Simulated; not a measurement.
**Ta₂N: geometry relaxation**

- system: Ta₂N (P-31m, 9 atoms in the cell)
- method: DFT LDA, scalar-relativistic, plane waves, PAW, no spin polarisation

The structure derives from a Materials Project entry. It belongs to a series of runs on one base structure; here: relaxed under LDA.

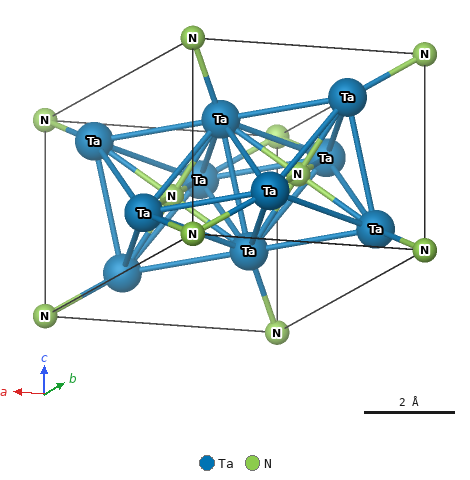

**Figure 1.** The structure as given in the input (ball-and-stick view of the cell of the calculation, seen at an oblique angle). An atom can appear more than once, as a periodic image. Near neighbours in the periodic cell (some may lie outside the picture): Ta has 3 N at 2.12 to 2.14 Å and 12 Ta at 2.98 to 3.02 Å; N has 6 Ta at 2.12 to 2.14 Å.

The input:
```yaml
crystal:
  lattice:
    - [5.2289405949, 0.0, 0.0]
    - [-2.6144702974, 4.5283953901, 0.0]
    - [0.0, 0.0, 4.8859305182]
  atoms:
    - { symbol: Ta, position: [0.6669978863, 0.6669978863, 0.7525760539] }
    - { symbol: Ta, position: [0.0, 0.3330021137, 0.7525760539] }
    - { symbol: Ta, position: [0.3330021137, 0.0, 0.7525760539] }
    - { symbol: Ta, position: [0.3330021137, 0.3330021137, 0.2474239461] }
    - { symbol: Ta, position: [0.0, 0.6669978863, 0.2474239461] }
    - { symbol: Ta, position: [0.6669978863, 0.0, 0.2474239461] }
    - { symbol: "N", position: [0.6666666667, 0.3333333333, 0.5] }
    - { symbol: "N", position: [0.3333333333, 0.6666666667, 0.5] }
    - { symbol: "N", position: [0.0, 0.0, 0.0] }
basis:
  ecutwfc: 420
kpoints:
  mp_grid: { grid: [12, 12, 8] }
hamiltonian:
  xc: lda
scf:
  occupations: { method: fermi_dirac, width: 0.15 }
output:
  forces: true
  stress: true
  eigenvalues: true
  write_density: true
  write_potential: true
  elf: true
  volumetric_format: npy
relax:
  adjacent_minimum: "off"
  f_tol: 0.001
  max_steps: 60
  cell: { stress_tol: 0.01 }
```

Machine: 2 threads of Oxide Virtual Turin-like (Zen 5), 32 GiB of memory available, shared host.

Run as:
```bash
dft run input.yaml --threads 2 --pin off --max-ram 6144MiB --backend cpu --events-out ev --progress --plain --runs-dir out
```

What the program printed:
```
band count auto-derived: 57 (N_el = 93.0; filled up to band 47; 56 by the electrons, moments and atoms)
Engine: dft, x86_64-unknown-linux-gnu
Pseudopotentials: kind: paw
Pseudopotential: Ta, paw, valence charge 13, recommended cutoff 420 eV (normal), Ta.paw
Pseudopotential: N, paw, valence charge 5, recommended cutoff 420 eV (normal), N.paw
Functional definition: SPW92
  exchange = slater_x
  correlation = pw_c
Crystal: 9 atoms, lattice volume = 115.693 Å³
Basis set: ecut = 420 eV, 2255 PW (Γ)
Bands: 57, of which v1, the nominal top of the filled ones, is band 47 counted from 1 (46 counted from 0)
Symmetry: 12 space group operations
Space group: P-31m (ITA 162), of the structure as read, at distance tolerance 4.9e-5 Å
k-points: 131 of 1152
Non-local potential: Ta, projectors of the file, l = 0: 3, l = 1: 2, l = 2: 2, l = 3: 1
Non-local potential: N, projectors of the file, l = 0: 2, l = 1: 2, l = 2: 1
PAW form: soft (Blöchl's): semilocal exchange-correlation on the pseudo side does not see the compensation charge
PAW frozen core: Ta, regenerated for the run's functional, and the local potential with it (the file was generated under x = pbe(κ = 0.804, μ = 0.2195149727645171), c = pbe(β = 0.06672455060314922))
PAW frozen core: N, regenerated for the run's functional, and the local potential with it (the file was generated under x = pbe(κ = 0.804, μ = 0.2195149727645171), c = pbe(β = 0.06672455060314922))
PAW one-centre angular grid: Ta, 590 points (default); XC on 64 Gauss nodes
PAW one-centre angular grid: N, 110 points (default); XC on 64 Gauss nodes
Initial density: superposition of atomic densities (neutral atoms: chi_scale 0, normalization atom), corrected by the library's trained network
Initial wavefunctions: pseudopotential atomic-orbital guess
Functional: x = slater, c = lda
SCF iter   1: F=—  HF=-59227.271401 eV  |F-HF|=—  |Δ(HF+E_count)|=         —  Δρ=9.67e-3  dr2=1.03e-1  ethr=1.77e-3  ⟨swp⟩=5.9  Hψ=28764  notcnv=0
preconditioner: auto → Kerker (q_TF=auto, 2.631 Å⁻¹)  [metal: Δε(μ)=0.009 eV  Ē_g=8.194 eV  σ=0.150 eV  W_gap=0.01  n_scr=28 (ndim 8)  ℏωp=23.2 eV  f_vac=0.000  D(μ)=3.23/eV (n_scr^D=20)]
SCF iter   2: F=—  HF=-59227.252219 eV  |F-HF|=—  |Δ(HF+E_count)|=   1.92e-2  Δρ=5.07e-3  dr2=2.94e-2  ethr=1.11e-4  ⟨swp⟩=2.1  Hψ=10331  notcnv=0
SCF iter   3: F=—  HF=-59227.245936 eV  |F-HF|=—  |Δ(HF+E_count)|=   6.28e-3  Δρ=2.00e-3  dr2=5.76e-3  ethr=3.16e-5  ⟨swp⟩=2.0  Hψ=8675  notcnv=0
SCF iter   4: F=—  HF=-59227.244326 eV  |F-HF|=—  |Δ(HF+E_count)|=   1.61e-3  Δρ=3.79e-4  dr2=2.16e-4  ethr=6.19e-6  ⟨swp⟩=2.0  Hψ=10325  notcnv=0
SCF iter   5: F=—  HF=-59227.244277 eV  |F-HF|=—  |Δ(HF+E_count)|=   4.90e-5  Δρ=1.21e-4  dr2=1.47e-5  ethr=2.32e-7  ⟨swp⟩=2.0  Hψ=10470  notcnv=0
SCF iter   6: F=—  HF=-59227.244273 eV  |F-HF|=—  |Δ(HF+E_count)|=   3.89e-6  Δρ=3.56e-5  dr2=1.33e-6  ethr=1.58e-8  ⟨swp⟩=2.0  Hψ=10589  notcnv=0
SCF iter   7: F=-59227.244272 eV  HF=-59227.244272 eV  |F-HF|=3.37e-8  |Δ(HF+E_count)|=   3.42e-7  Δρ=7.16e-6  dr2=6.38e-8  ethr=1.08e-10  ⟨swp⟩=9.9  Hψ=52758  notcnv=0
SCF 1 converged in 7 iterations: F = -59227.244272 eV  dr2 = 6.38e-8
  greatest PAW one-centre occupation: 1.000 electrons in one spin orbital (limit 2), on the Ta atom at site 5 (counted from 0), in its partial waves of l = 0
relax step   1: F+E_penalty+E_count = -59227.24427235 eV  Δ(F+E_penalty+E_count) = +0.000e0 eV  max|allowed force component| = 5.441e-4 eV/Å  Δτ_max = 0.0000 Å  P = +0.002 GPa  Ω = 115.693 Å³  (7 SCF iters, dr2 threshold 1.00e-7 eV, accepted)
Initial density: handed on by an earlier stage of this run
Initial wavefunctions: pseudopotential atomic-orbital guess (no wavefunctions were taken with the density)
iter 1 solved again at ethr=3.83e-8 eV; its pass at ethr=3.10e-3 eV (dr2=3.56e-5 eV) is discarded
SCF iter   1: F=—  HF=-59227.244273 eV  |F-HF|=—  |Δ(HF+E_count)|=         —  Δρ=7.10e-6  dr2=6.34e-8  ethr=3.83e-8  ⟨swp⟩=4.1  Hψ=51439  notcnv=0
preconditioner: auto → Kerker (q_TF=auto, 2.631 Å⁻¹)  [metal: Δε(μ)=0.015 eV  Ē_g=8.235 eV  σ=0.150 eV  W_gap=0.03  n_scr=28 (ndim 8)  ℏωp=23.2 eV  f_vac=0.000  D(μ)=3.22/eV (n_scr^D=20)]
SCF iter   2: F=—  HF=-59227.244272 eV  |F-HF|=—  |Δ(HF+E_count)|=   4.88e-7  Δρ=4.64e-6  dr2=3.01e-8  ethr=6.82e-11  ⟨swp⟩=2.2  Hψ=13365  notcnv=0
SCF iter   3: F=—  HF=-59227.244272 eV  |F-HF|=—  |Δ(HF+E_count)|=   9.78e-9  Δρ=1.35e-6  dr2=2.65e-9  ethr=3.24e-11  ⟨swp⟩=2.0  Hψ=10040  notcnv=0
SCF iter   4: F=—  HF=-59227.244272 eV  |F-HF|=—  |Δ(HF+E_count)|=  7.06e-10  Δρ=3.74e-7  dr2=1.30e-10  ethr=2.85e-12  ⟨swp⟩=2.0  Hψ=10356  notcnv=0
SCF iter   5: F=—  HF=-59227.244272 eV  |F-HF|=—  |Δ(HF+E_count)|=  2.18e-11  Δρ=1.03e-7  dr2=1.04e-11  ethr=1.00e-12  ⟨swp⟩=1.0  Hψ=7467  notcnv=0
SCF iter   6: F=-59227.244272 eV  HF=-59227.244272 eV  |F-HF|=0.00e0  |Δ(HF+E_count)|=    0.00e0  Δρ=2.35e-8  dr2=6.07e-13  ethr=1.00e-12  ⟨swp⟩=7.7  Hψ=32036  notcnv=0
SCF 2 converged in 6 iterations: F = -59227.244272 eV  dr2 = 6.07e-13
relax step   2: F+E_penalty+E_count = -59227.24427236 eV  Δ(F+E_penalty+E_count) = -1.217e-8 eV  max|allowed force component| = 5.402e-4 eV/Å  Δτ_max = 0.0000 Å  P = +0.002 GPa  Ω = 115.693 Å³  stress off target by 3.56e-3 GPa  SCF on the basis re-selected at this cell (its energy is not comparable with the rows above)  (6 SCF iters)
```

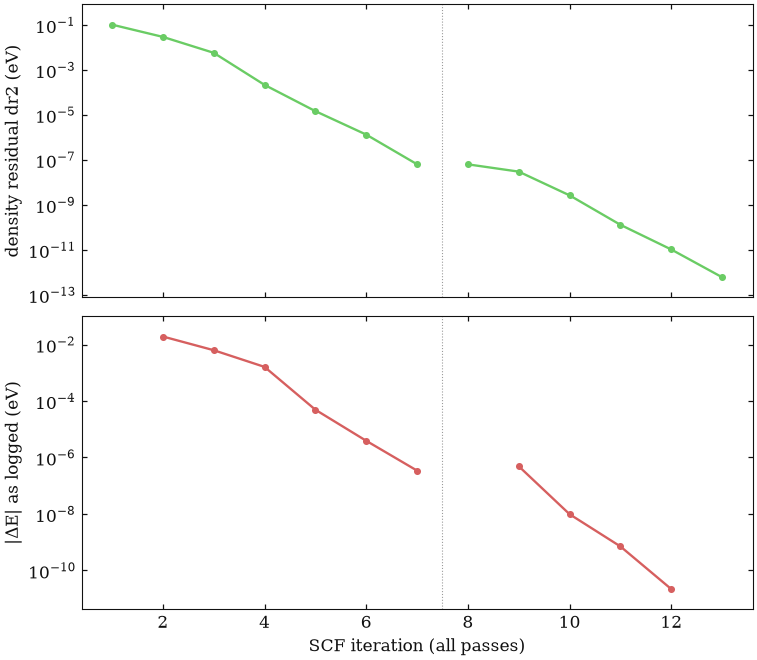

**Figure 2.** Convergence of the self-consistent field: density residual dr2 and size of the energy change against the SCF iteration. The dotted lines part the SCF passes of the relaxation: geometry steps, rejected trials and re-solves on a re-selected basis. The passes take 7 and 6 iterations.

```
basis re-selected at this cell: Δ(F+E_penalty+E_count) = -1.217e-8 eV, ΔP = +0.000 GPa vs the last step (what re-selecting the basis moved, of the pressure what is left beyond the Pulay correction that the steps carried, after the strain that the cell walked since its last selection, with what the two solves' SCF thresholds leave and, on support functions, any second-order correction that the steps lacked; it is no measure of the basis error at this ecutwfc). This SCF's stress stands 3.56e-3 GPa from its target on what of the cell is left free (relax.cell.stress_tol is 1.00e-2 GPa) and its largest allowed force component is 5.40e-4 eV/Å (relax.f_tol is 1.00e-3 eV/Å): within both
SCF converged after 6 iterations
Free energy (F): -59227.244272 eV
Harris-Foulkes:  -59227.244272 eV  (|F-HF|=0.00e0)
Internal energy: -59227.001954 eV  (E = F + TS)
E sigma→0 (E₀):  -59227.123113 eV
Entropy (-TS):   -0.242318 eV (-26.924 meV/atom)
Fermi energy:    20.280031 eV
--- Per-component energies (eV) ---
  E_band       = -459.398228
  E_kinetic    = 2611.346175
  E_local      = -3551.570630  (includes V_loc(G=0)·N_el)
  E_nonlocal   = 263.431389
  E_hartree    = 1227.290383
  E_xc         = -1488.124558
  E_vxc        = -1463.545175  (∫ρ·V_xc dr)
  E_paw        = -49251.188576  (= ΣΔE_a)
  E_vpaw       = -773.642045  (= ΣTr[D̂ρ^β])
  E_aug_tail   = 0.001300  (compensation charges beyond the density's cutoff)
  E_ewald      = -9039.980987
  E_core_change = 1.793549  (= ΣΔE_core)
  E_smearing   = -0.242318  (= −TS)
  E_closure    = 0.000000  (closes the sum)
  Σ components = -59227.244272   (vs F -59227.244272, Δ=0.00e0)
--- Forces (eV/Å), atoms counted from 1 ---
  atom   1  Ta     0.00018772     0.00032514     0.00054015
  atom   2  Ta     0.00018772    -0.00032514     0.00054015
  atom   3  Ta    -0.00037544     0.00000000     0.00054015
  atom   4  Ta    -0.00018772    -0.00032514    -0.00054015
  atom   5  Ta    -0.00018772     0.00032514    -0.00054015
  atom   6  Ta     0.00037544    -0.00000000    -0.00054015
  atom   7  N     -0.00000000     0.00000000     0.00000000
  atom   8  N      0.00000000    -0.00000000     0.00000000
  atom   9  N      0.00000000    -0.00000000     0.00000000
  max |Σ_I F_I| component: 5.15e-18 eV/Å
--- Stress (GPa, compression-positive) ---
        0.001230       0.000000      -0.000000
        0.000000       0.001230       0.000000
       -0.000000       0.000000       0.003562
  P = ⅓ Tr σ = 0.0020 GPa (0.020 kbar)
--- Band table (eV; the first three rows and the last of 131) ---
  k-point 0: bands = ["-47.9658", "-47.8772", "-47.8604", "-47.8604", "-47.8598", "-47.8598", "-15.3836", "-14.9503", "-14.7585", "-14.7585", "-14.7436", "-14.7436", "-14.7044", "-14.6018", "-14.5642", "-14.4563", "-14.4563", "-14.4404", "-14.4404", "-14.1446", "-14.1446", "-14.0304", "-14.0304", "-13.9869", "2.4943", "4.0250", "4.7297", "11.5273", "12.9588", "12.9588", "13.1977", "13.1977", "13.8922", "13.8922", "13.9979", "14.2498", "14.3257", "17.0743", "17.6000", "17.6000", "18.2792", "18.2792", "18.7427", "19.4085", "19.8086", "19.8086", "19.9174", "20.1570", "20.1570", "21.0149", "21.0149", "22.1018", "22.1018", "23.3134", "23.5212", "23.9671", "23.9671"]
  k-point 1: bands = ["-47.9624", "-47.8806", "-47.8607", "-47.8607", "-47.8595", "-47.8595", "-15.3492", "-14.9368", "-14.8643", "-14.8643", "-14.6870", "-14.6705", "-14.6705", "-14.6235", "-14.5788", "-14.5057", "-14.5057", "-14.3623", "-14.3623", "-14.1360", "-14.1360", "-14.0308", "-14.0308", "-14.0256", "2.5800", "4.0327", "4.6461", "11.5839", "12.4871", "12.4871", "13.5685", "13.5685", "13.8344", "13.9693", "13.9693", "13.9771", "14.8404", "17.1622", "17.6833", "17.6833", "18.2709", "18.2709", "18.6713", "19.2936", "19.5540", "19.5540", "19.8918", "20.3827", "20.3827", "21.2487", "21.2487", "22.0241", "22.0241", "22.8846", "23.5734", "23.8790", "23.8790"]
  k-point 2: bands = ["-47.9529", "-47.8902", "-47.8611", "-47.8611", "-47.8592", "-47.8592", "-15.2521", "-14.9638", "-14.9638", "-14.8984", "-14.6960", "-14.6941", "-14.6941", "-14.6270", "-14.6200", "-14.4636", "-14.4636", "-14.2936", "-14.2936", "-14.1306", "-14.1158", "-14.1158", "-14.0288", "-14.0288", "2.8224", "4.0512", "4.4086", "11.7400", "12.0105", "12.0105", "13.4453", "13.5793", "13.5793", "13.9276", "14.3811", "14.3811", "15.5311", "17.3988", "17.8496", "17.8496", "18.3073", "18.3073", "18.5145", "18.9864", "19.2221", "19.2221", "19.6669", "20.7078", "20.7078", "21.7427", "21.7427", "21.9862", "21.9862", "22.1039", "23.4366", "23.4366", "23.7530"]
  k-point 130: bands = ["-47.9043", "-47.9043", "-47.9043", "-47.8577", "-47.8567", "-47.8567", "-15.0950", "-15.0950", "-15.0169", "-14.7848", "-14.6834", "-14.6834", "-14.6610", "-14.6610", "-14.6335", "-14.4141", "-14.3465", "-14.3465", "-14.2934", "-14.2934", "-14.2004", "-14.0836", "-14.0307", "-14.0307", "3.7510", "3.7510", "3.8034", "11.7080", "11.9504", "11.9504", "13.4892", "13.4892", "14.0507", "14.2077", "14.4651", "14.4651", "16.0410", "16.4187", "16.4187", "16.7966", "17.3686", "17.3686", "18.4446", "18.4446", "18.8198", "20.3643", "20.3643", "21.0471", "22.0463", "22.4913", "22.4913", "22.9409", "22.9409", "23.0198", "23.8311", "23.8311", "23.9152"]
--- Relaxed structure (1 steps of the walk, 1 accepted, 1 SCFs on fresh bases) ---
  F+E_penalty+E_count = -59227.24427236 eV   max|allowed force component| = 5.402e-4 eV/Å   (the final SCF, on the basis selected at the relaxed cell)
  cell:  # Å, volume = 115.6925 Å³
    - [5.228940594921296, -2.8867593243990528e-11, 0.0]
    - [-2.614470297435648, 4.528395390095992, 0.0]
    - [0.0, 0.0, 4.8859305182]
  atoms:
    - { symbol: Ta, position: [0.6669978862999999, 0.6669978862999999, 0.7525760538999999] }
    - { symbol: Ta, position: [0.0, 0.33300211369999994, 0.7525760538999999] }
    - { symbol: Ta, position: [0.33300211369999994, 0.0, 0.7525760538999999] }
    - { symbol: Ta, position: [0.3330021137, 0.3330021137, 0.24742394609999996] }
    - { symbol: Ta, position: [0.0, 0.6669978863, 0.24742394609999996] }
    - { symbol: Ta, position: [0.6669978863, 0.0, 0.24742394609999996] }
    - { symbol: N, position: [0.6666666666666667, 0.3333333333333333, 0.49999999999999994] }
    - { symbol: N, position: [0.33333333333333326, 0.6666666666666667, 0.49999999999999994] }
    - { symbol: N, position: [0.0, 0.0, 0.0] }
```

Trajectory as extended XYZ (Å, eV, eV/Å), 2 frames, from step=1 to step=2:
```
9
Lattice="5.2289 0.0000 0.0000 -2.6145 4.5284 0.0000 0.0000 0.0000 4.8859" Properties=species:S:1:pos:R:3:forces:R:3 step=1 energy=-59227.24427 pressure_GPa=0.00
Ta    1.7438    3.0204    3.6770    0.0002   0.0003   0.0005
Ta   -0.8706    1.5080    3.6770    0.0002  -0.0003   0.0005
Ta    1.7412    0.0000    3.6770   -0.0004   0.0000   0.0005
Ta    0.8706    1.5080    1.2089   -0.0002  -0.0003  -0.0005
Ta   -1.7438    3.0204    1.2089   -0.0002   0.0003  -0.0005
Ta    3.4877    0.0000    1.2089    0.0004   0.0000  -0.0005
N     2.6145    1.5095    2.4430    0.0000   0.0000   0.0000
N     0.0000    3.0189    2.4430    0.0000   0.0000   0.0000
N     0.0000    0.0000    0.0000    0.0000   0.0000   0.0000
9
Lattice="5.2289 0.0000 0.0000 -2.6145 4.5284 0.0000 0.0000 0.0000 4.8859" Properties=species:S:1:pos:R:3:forces:R:3 step=2 energy=-59227.24427 pressure_GPa=0.00
Ta    1.7438    3.0204    3.6770    0.0002   0.0003   0.0005
Ta   -0.8706    1.5080    3.6770    0.0002  -0.0003   0.0005
Ta    1.7412    0.0000    3.6770   -0.0004   0.0000   0.0005
Ta    0.8706    1.5080    1.2089   -0.0002  -0.0003  -0.0005
Ta   -1.7438    3.0204    1.2089   -0.0002   0.0003  -0.0005
Ta    3.4877    0.0000    1.2089    0.0004   0.0000  -0.0005
N     2.6145    1.5095    2.4430    0.0000   0.0000   0.0000
N     0.0000    3.0189    2.4430    0.0000   0.0000   0.0000
N     0.0000    0.0000    0.0000    0.0000   0.0000   0.0000
```

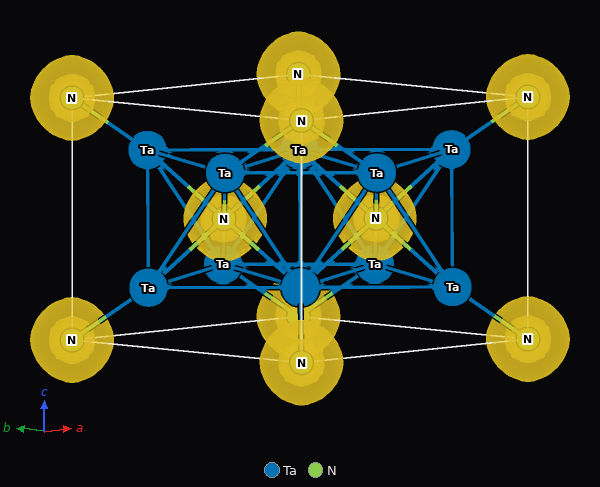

**Figure 3.** Isosurface of the ELF at 0.7 (yellow), seen at an oblique angle. Only the valence region is drawn (cores and ρ < 0.01 e/Å³ removed). Sticks mark near contacts. The outline is the cell set on symmetry axes. Along the contacts the grid gives the following. Ta–N (2.12 Å): the ELF peaks at about 0.80 in the valence shell of N, 0.6 Å from its nucleus, and drops to about 0.20 between the two atoms (no shared pair; the contact is polar). Ta–Ta (2.98 Å): the ELF is about 0.25 at the midpoint (no shared electron pair). In a PAW calculation such maps are meaningful between the atoms, not at the nuclei.

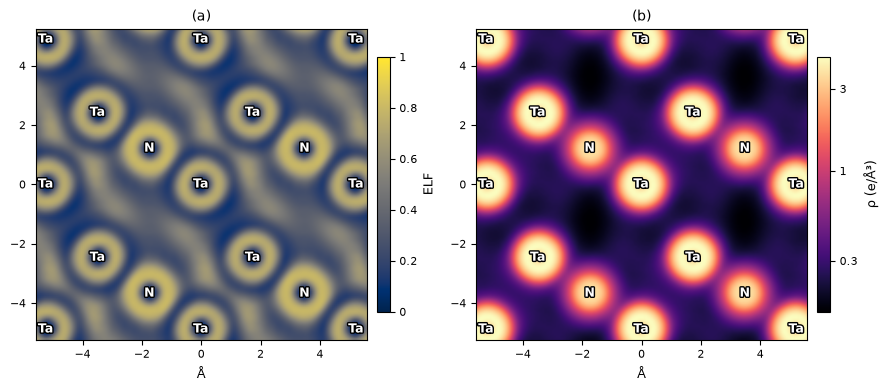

**Figure 4.** (a) ELF; (b) valence charge density (pseudo) on the (100) plane of the conventional cell. Ta–N (2.12 Å): ρ at the midpoint is about 0.67 e/Å³; the ELF peaks at about 0.80 in the valence shell of N, 0.6 Å from its nucleus, and drops to about 0.20 between the two atoms; no shared pair; the contact is polar. Ta–Ta (2.98 Å): ρ is about 0.29 e/Å³ halfway; the ELF is about 0.40 at the midpoint; no localised pair between them. Ta–Ta (3.02 Å): the density is about 0.24 e/Å³ at the midpoint; the ELF is about 0.15 at the midpoint (no localised pair between them). Away from the nuclei the density in this plane falls to 0.15 e/Å³ at its lowest. The strong features right at Ta lie inside the PAW spheres (semicore, d or f shells) and say nothing about bonding.

Key numbers:

```tsv
quantity	value
outcome	converged
space group (tolerance 0.01 Å)	P-31m (162)
electrons treated	93
free energy	−59227.2443 eV
Fermi energy	20.280 eV
gap on the k-point mesh	none (metallic)
pressure	0.00 GPa
final volume	115.69 Å³
largest force (length of the vector) at the end	0.001 eV/Å
final cell	a = 5.229 Å, b = 5.229 Å, c = 4.886 Å, α = 90.00°, β = 90.00°, γ = 120.00°
wall time	25 s (CPU time 48 s)
peak memory	0.88 GiB
```

Notes:

Results are sensitive to the k-point mesh. Spin–orbit coupling is left out, which matters for Ta. The cell holds an odd number of electrons but the run has no spin polarisation.
